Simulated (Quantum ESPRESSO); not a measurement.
System: TaRu (space group P4/mmm).

Calculation (Quantum ESPRESSO 7.5): plane-wave DFT, no spin polarisation; energies at scaled volumes of the given cell, shape and fractions fixed, counted from the fit's minimum, third-order Birch-Murnaghan fit. All runs: no spin polarisation.

| setting | value |
| --- | --- |
| occupations | Fermi–Dirac |
| smearing width | 0.05 eV |

Settings that differ: LDA: density cutoff 6100 eV, wave cutoff 762 eV, k mesh 9×9×8, potentials GBRV-1.5-LDA; PBEsol: density cutoff 6100 eV, wave cutoff 762 eV, k mesh 9×9×8, potentials GBRV-1.5-PBEsol; r2SCAN: density cutoff 4080 eV, wave cutoff 1020 eV, k mesh 5×5×4, potentials SG15-PBE-1.2.

Predict the energy against volume, with one curve for each functional. The cases: LDA; PBEsol; r2SCAN.

The fitted equilibrium volumes, smallest first, are LDA 15.182, r2SCAN 15.331, PBEsol 15.478 Å³/atom. The fitted bulk moduli, smallest first, are r2SCAN 274.1, PBEsol 274.2, LDA 288.6 GPa.

LDA:
```json
{"volume (Å³/atom)": "14.85", "energy (meV/atom)": "7"}
{"volume (Å³/atom)": "15.16", "energy (meV/atom)": "0"}
{"volume (Å³/atom)": "15.48", "energy (meV/atom)": "5"}
{"volume (Å³/atom)": "15.79", "energy (meV/atom)": "21"}
{"volume (Å³/atom)": "16.11", "energy (meV/atom)": "46"}
{"volume (Å³/atom)": "16.43", "energy (meV/atom)": "80"}
{"volume (Å³/atom)": "16.74", "energy (meV/atom)": "121"}
```

PBEsol:
```json
{"volume (Å³/atom)": "14.85", "energy (meV/atom)": "23.76"}
{"volume (Å³/atom)": "15.16", "energy (meV/atom)": "5.73"}
{"volume (Å³/atom)": "15.48", "energy (meV/atom)": "0.00"}
{"volume (Å³/atom)": "15.79", "energy (meV/atom)": "5.32"}
{"volume (Å³/atom)": "16.11", "energy (meV/atom)": "20.55"}
{"volume (Å³/atom)": "16.43", "energy (meV/atom)": "44.70"}
{"volume (Å³/atom)": "16.74", "energy (meV/atom)": "76.83"}
```

r2SCAN:
```json
{"volume (Å³/atom)": "14.85", "energy (meV/atom)": "13.80"}
{"volume (Å³/atom)": "15.16", "energy (meV/atom)": "1.64"}
{"volume (Å³/atom)": "15.48", "energy (meV/atom)": "1.18"}
{"volume (Å³/atom)": "15.79", "energy (meV/atom)": "11.38"}
{"volume (Å³/atom)": "16.11", "energy (meV/atom)": "31.26"}
{"volume (Å³/atom)": "16.43", "energy (meV/atom)": "59.91"}
{"volume (Å³/atom)": "16.74", "energy (meV/atom)": "96.46"}
```

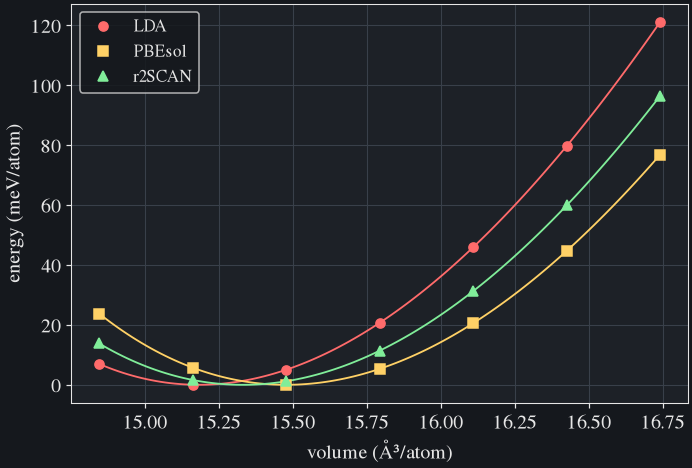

Caveats: coarse k mesh (r2SCAN); potentials made for another functional (r2SCAN); the atomic fractions, and in a volume scan the shape, are frozen while scaling, which makes layered, chain and framework solids too stiff.

Wall time of the runs with 2 atoms in the input: LDA single point (7 runs), 19 to 21 s each; PBEsol single point (7 runs), 19 to 21 s each; r2SCAN single point (7 runs), 89 s to 1.9 min each; PBEsol equation of state, 2.4 min; LDA equation of state, 2.4 min; r2SCAN equation of state, 12 min. They ran on 2 MPI ranks of Arm Neoverse V2. Launch command: `OMP_NUM_THREADS=1 mpirun -n 2 pw.x -nk 2 -in pw.in > pw.out`. Each time covers all that its run computed. The hosts were shared, so the times are rough.
